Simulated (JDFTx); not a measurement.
**Energy of HgTe along an even scaling of the cell**

System: HgTe (F-43m, 2 atoms in the cell).
Method: Kohn-Sham DFT of a periodic cell, PBEsol, PseudoDojo-SR-PBEsol-0.4.1-standard, no spin polarisation (JDFTx 1.7.0 (patched build)).

The 7 runs differ only in the geometry, by an even scaling of the cell at fixed fractional positions. The structure derives from an entry of the Crystallography Open Database.

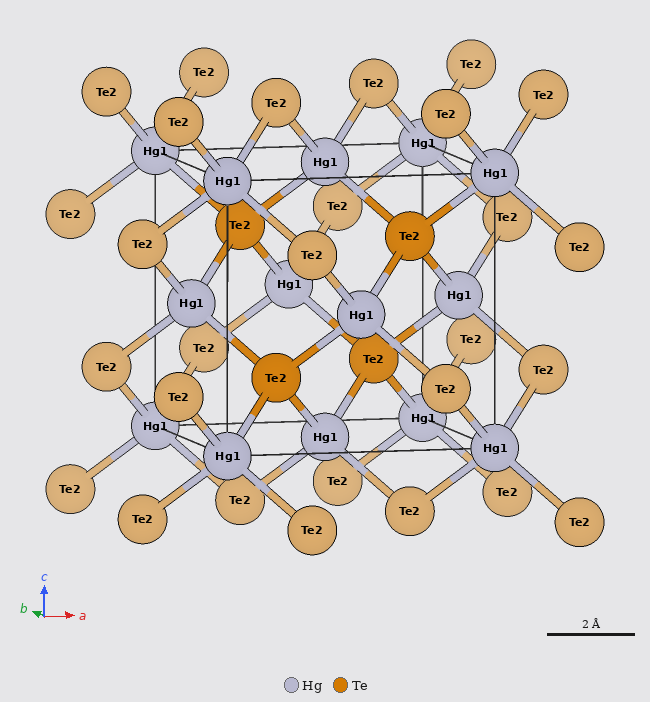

Figure 1. The structure of run 4 (ball-and-stick view of the cell 4 times as large as that of the calculation, set on its symmetry axes, seen slightly off an axis; neighbours outside the cell are drawn fainter; atoms are numbered from 1 in the order of the input). An atom can appear more than once, as a periodic image.

## Input of run 4
```
lattice \
    0.0000000000     6.0745246276     6.0745246276 \
    6.0745246276     0.0000000000     6.0745246276 \
    6.0745246276     6.0745246276     0.0000000000
coords-type Lattice
ion Hg     0.0000000000     0.0000000000     0.0000000000 1
ion Te     0.7500000000     0.7500000000     0.7500000000 1

ion-species pseudo/Hg.upf
ion-species pseudo/Te.upf
elec-cutoff 40 320
elec-ex-corr gga-PBEsol
kpoint-folding 7 7 7
elec-smearing Fermi 0.0018374661
elec-n-bands 25
electronic-SCF nIterations 100 energyDiffThreshold 1e-09
electronic-minimize nIterations 30 energyDiffThreshold 1e-7
forces-output-coords Cartesian

dump-name run.$VAR
dump End Ecomponents EigStats BandEigs Kpoints Forces Stress
```

Command:
```bash
jdftx -c 1 -i HgTe.in -o HgTe.out
```

Lattice vectors (Å) and fractional positions of run 4:
```
   0.000000    3.214500    3.214500
   3.214500    0.000000    3.214500
   3.214500    3.214500    0.000000
Hg  0.000000  0.000000  0.000000
Te  0.750000  0.750000  0.750000
```

Run 6 differs from it as follows:
```diff
-    0.0000000000     6.0745246276     6.0745246276 \
-    6.0745246276     0.0000000000     6.0745246276 \
-    6.0745246276     6.0745246276     0.0000000000
+    0.0000000000     6.1544617502     6.1544617502 \
+    6.1544617502     0.0000000000     6.1544617502 \
+    6.1544617502     6.1544617502     0.0000000000
```

## Results, with one run withheld

```csv
run,volume per atom (Å³),"free energy per atom, from the lowest run given (meV)",pressure (GPa)
1,31.223,50.31,5.53
2,31.887,30.24,4.14
3,32.551,15.59,2.92
4,33.215,5.76,1.82
5,33.880,0.19,0.85
6,34.544,?,?
7,35.208,0.00,−0.77
```

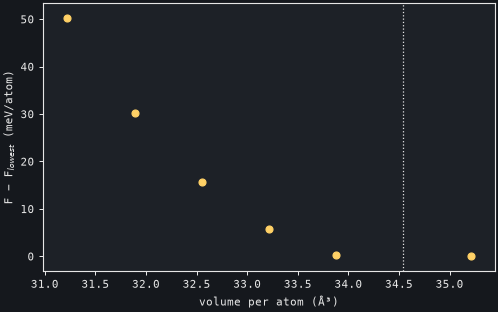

Figure 2. Free energy per atom of the runs given; the dotted line marks run 6.

What should run 6 give?

A cubic polynomial in V^(−2/3) (the Birch–Murnaghan form), fitted to the 6 runs given, misses them by under 0.01 meV per atom. With x = V^(−2/3) − 0.09729 Å⁻², it reads F = 9.0981 + 7142.5 x + 1.2165e+06 x² + 7.5156e+06 x³ (meV per atom). At run 6 it gives −1.58 meV per atom, and the run itself gives −1.59. The slope of the fit gives a pressure −dF/dV of 0.01 GPa there, and the run prints −0.01 GPa. The fit has its minimum at 34.549 Å³ per atom, where V d²F/dV² gives 42.1 GPa: the bulk modulus at this level, since symmetry fixes the shape and the positions.

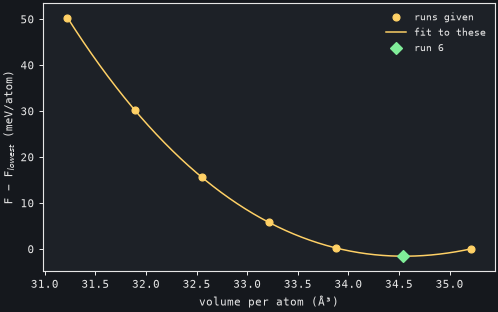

Figure 3. The fit and the withheld run.

## Some lines of the output (run 6)
```
[...]
unit cell volume = 466.23
     Etot =     -249.5159275829176977
        F =     -249.5159543444782173
	HOMO-LUMO gap: +0.024288
	Optical gap  : +0.032284 at state 1 ( [ +0.000000 +0.000000 +0.142857 ] spin 0 )
```

Notes: Spin–orbit coupling is left out, which matters for Hg.

Run times: 7 timed runs behind this (PBEsol equation of state; inputs of 2 atoms) took 2.2 to 2.7 min of wall time each (median 2.7 min), on one thread of Arm Neoverse V1. The hosts were shared, so the times are rough.
